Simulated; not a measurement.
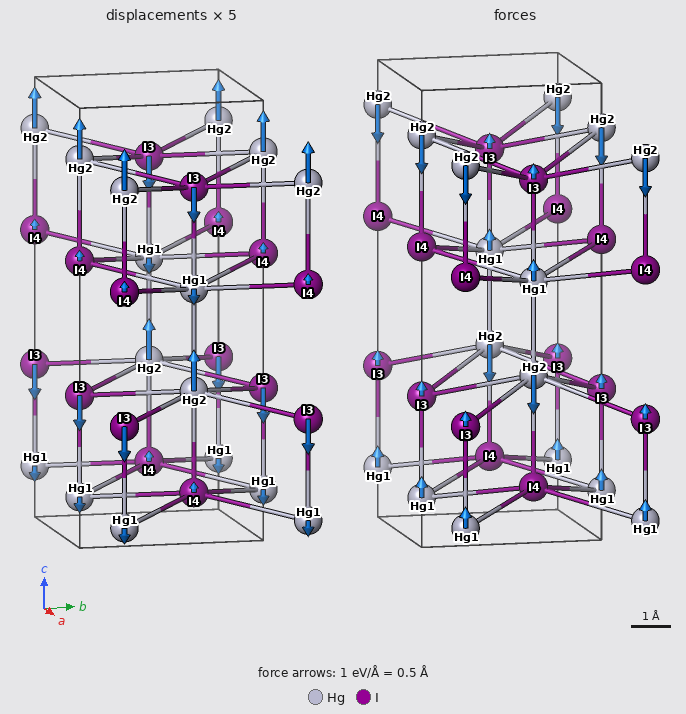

Left: a symmetric starting cell of HgI, with blue arrows for the displacements applied to it (without the part that the change of the cell carries along). Right: the displaced structure with the computed forces. Besides, the cell is strained by +3.9 % along c and −2.1 % across it (volume −0.5 %). Style: ball-and-stick. Shown: the conventional cell (2 times the calculation's cell), repeated 2 × 1 × 1 with one cell outlined, slightly off an axis. Lengths and directions refer to the drawn axes.

Theory: DFT PBE, scalar-relativistic, plane waves, PAW. (plane-wave cutoff 420 eV; k-point mesh 8 × 8 × 8; occupations gaussian; smearing width 0.02 eV; no spin polarisation)

Describe the distortion and the response.

Answer. Atoms are displaced by up to 0.22 Å (root mean square over those that move 0.16 Å) relative to the cell: Hg2 0.22 Å along +c, I3 0.19 Å along −c. No relaxation follows. The starting cell wasn't computed here and needn't be at equilibrium, so pressure and forces aren't due to the change alone. Among the bonded contacts that change: Hg–I 2.682 → 2.683 to 2.947 Å, Hg–Hg 2.694 → 2.488 Å, Hg–I 3.505 → 3.457 to 3.512 Å. The space group (tolerance 0.01 Å) goes from I4/mmm (No. 139) to I4mm (No. 107). The pressure is 3.1 GPa (not all of it need come from the change, since the unchanged cell can be under pressure at this level too). The principal stresses (compression positive) are 5.6 GPa along c and 1.9 GPa across it. The largest force is 2.1 eV/Å, on Hg2, along −c. The forces mostly point back along the displacements (cosine −0.92).

Timing: the PBE single point behind this (4 atoms in its input) took 52 s (wall time) on one thread (processor not recorded). Launch command: `dft run input.yaml --threads 1 --pin off --max-ram 1331MiB --backend cpu --events-out ev --progress --plain --runs-dir out`. The program was a development build.
